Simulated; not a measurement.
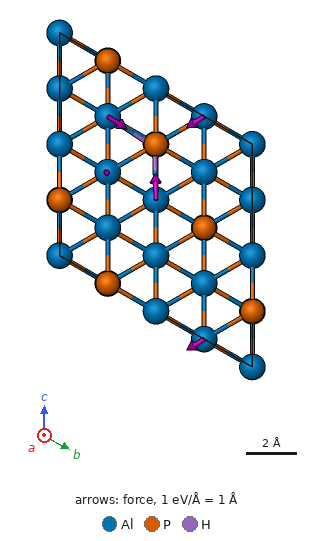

Starting geometry of a defect cell of composition Al16P16H (cell charge −1) with the computed forces as purple arrows. A ball-and-stick model of the cell of the calculation (origin shifted), seen along the a axis.

Case: H interstitial, charge -1, atoms relaxed.

Level of theory: DFT PBEsol, scalar-relativistic, plane waves, PAW.

Input
```yaml
crystal:
  lattice:
    - [-5.4711284545, 5.4711284545, -5.4711284545]
    - [5.4711284545, -5.4711284545, -5.4711284545]
    - [-5.4711284545, -5.4711284545, 5.4711284545]
  atoms:
    - { symbol: Al, position: [0.5, 0.25, 0.25] }
    - { symbol: Al, position: [0.25, 0.25, 0.5] }
    - { symbol: Al, position: [0.0, 0.25, 0.75] }
    - { symbol: Al, position: [0.75, 0.0, 0.25] }
    - { symbol: Al, position: [0.75, 0.25, 0.0] }
    - { symbol: Al, position: [0.5, 0.0, 0.5] }
    - { symbol: Al, position: [0.25, 0.0, 0.75] }
    - { symbol: Al, position: [0.0, 0.75, 0.25] }
    - { symbol: Al, position: [1.0, 1.0, 1.0] }
    - { symbol: Al, position: [0.75, 0.75, 0.5] }
    - { symbol: Al, position: [0.5, 0.75, 0.75] }
    - { symbol: Al, position: [0.25, 0.5, 0.25] }
    - { symbol: Al, position: [0.25, 0.75, 0.0] }
    - { symbol: Al, position: [0.0, 0.5, 0.5] }
    - { symbol: Al, position: [0.75, 0.5, 0.75] }
    - { symbol: Al, position: [0.5, 0.5, 0.0] }
    - { symbol: P, position: [0.5, 0.0, 0.25] }
    - { symbol: P, position: [0.25, 0.0, 0.5] }
    - { symbol: P, position: [0.0, 0.0, 0.75] }
    - { symbol: P, position: [0.75, 0.75, 0.25] }
    - { symbol: P, position: [0.75, 0.0, 0.0] }
    - { symbol: P, position: [0.5, 0.75, 0.5] }
    - { symbol: P, position: [0.25, 0.75, 0.75] }
    - { symbol: P, position: [0.0, 0.5, 0.25] }
    - { symbol: P, position: [0.0, 0.75, 0.0] }
    - { symbol: P, position: [0.75, 0.5, 0.5] }
    - { symbol: P, position: [0.5, 0.5, 0.75] }
    - { symbol: P, position: [0.25, 0.25, 0.25] }
    - { symbol: P, position: [0.25, 0.5, 0.0] }
    - { symbol: P, position: [0.0, 0.25, 0.5] }
    - { symbol: P, position: [0.75, 0.25, 0.75] }
    - { symbol: P, position: [0.5, 0.25, 0.0] }
    - { symbol: H, position: [0.7469733644, 0.7418334765, 0.7306617561] }
total_charge: -1
basis:
  ecutwfc: 420
  xc_grid: 2
kpoints:
  mp_grid: { grid: [2, 2, 2], shift: [0.5, 0.5, 0.5] }
hamiltonian:
  xc: pbesol
scf:
  occupations: { method: gaussian, width: 0.02 }
output:
  forces: true
  stress: false
  eigenvalues: true
  write_density: true
  write_potential: true
  elf: true
  volumetric_format: npy
relax:
  adjacent_minimum: "off"
  f_tol: 0.02
  max_steps: 60
```

Command:
```bash
dft run input.yaml --threads 4 --pin off --max-ram 8192MiB --backend cpu --events-out ev --progress --plain --runs-dir out
```

> What follows when this structure is relaxed?

It isn't relaxed: the largest force vector, on Al10, is 1.16 eV/Å. The final displacements follow the starting forces only in part (cosine between the two patterns 0.73). Al10 moves most: 0.29 Å along +c. By element the largest moves are Al 0.29 Å, P 0.13 Å, H 0.11 Å. The cell doesn't change. Near-neighbour distances that change, for instance: Al9–H33 2.469 → 2.203 Å, Al11–H33 2.432 → 2.207 Å, Al10–H33 2.222 → 2.016 Å, Al15–H33 2.368 → 2.208 Å. Bond angles that change, for instance: Al10–P22–Al11 109.5° → 94.9°, Al11–P27–Al15 109.5° → 98.5°, P19–Al10–P20 109.5° → 101.0°. Over 5 geometry steps the energy falls by 0.501 eV per cell of the calculation. Largest force component: 0.69 eV/Å at the start, 0.0082 eV/Å at the end.

Limits of the set-up: the cell is charged, on a uniform background, and energies carry no finite-size correction.

Time and hardware: the PBEsol relaxation behind this (33 atoms in its input) needed 63 s of wall time on 4 threads of Arm Neoverse V2, with a peak memory of 1.4 GiB. The host was shared, so the time is rough. The program was a development build.
